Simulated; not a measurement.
```
CELL_PARAMETERS angstrom
3.10380 0.00000 0.00000
-1.55190 2.68797 0.00000
0.00000 0.00000 14.28960
ATOMIC_POSITIONS crystal
Sn 0.33333 0.66667 0.16667
Sn 0.00000 0.00000 0.50000
Sn 0.66667 0.33333 0.83333
O 0.00000 0.00000 0.24144
O 0.66667 0.33333 0.57477
O 0.33333 0.66667 0.90810
O 0.66667 0.33333 0.09190
O 0.33333 0.66667 0.42523
O 0.00000 0.00000 0.75856
```

Space group R-3m; a cell that goes back to a database of computed crystals (as listed there, or changed since), not necessarily the ambient phase; not relaxed (largest force 0.4 eV/Å); computed pressure about 6 GPa in this cell; PAW files of the earlier set (soft_1).

Level of theory: DFT PBEsol, scalar-relativistic, plane waves, PAW.

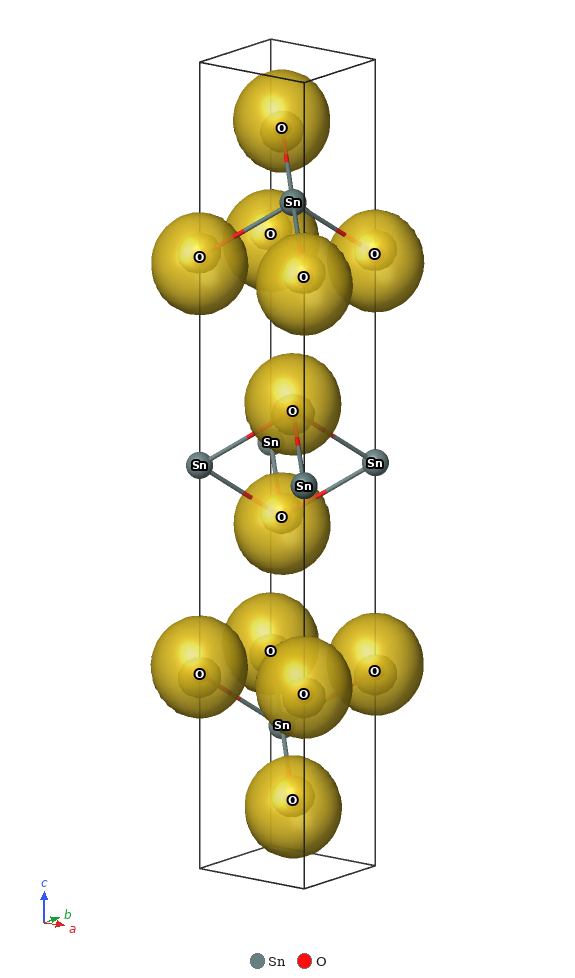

SnO2. Isosurface of the electron localisation function at 0.7 (yellow), seen slightly off an axis. Core shells and regions of very low density are left out. Sticks mark near contacts.

Core electrons are frozen (PAW), and the valence fields are smoothed inside the atomic spheres.

> Describe the localisation domains.

The ELF exceeds this value in six regions wrapped around O (the valence shell of each), counted in one cell of 9 atoms. Regions shared between cells count once. Profiles from the grid: Sn–O (2.09 Å): the ELF peaks at about 0.80 in the valence shell of O, 0.6 Å from its nucleus, and is about 0.30 at the midpoint: no localised pair shows between them.

Cost: the PBEsol single point behind this (3 atoms in its input) took 25 s (wall time) on one thread of Arm Neoverse N1, with a peak memory of 0.4 GiB. Command: `dft run input.yaml --threads 1 --pin off --max-ram 2048MiB --backend cpu --events-out ev --progress --plain --runs-dir out`. The host was shared with other jobs. The program was a development build.
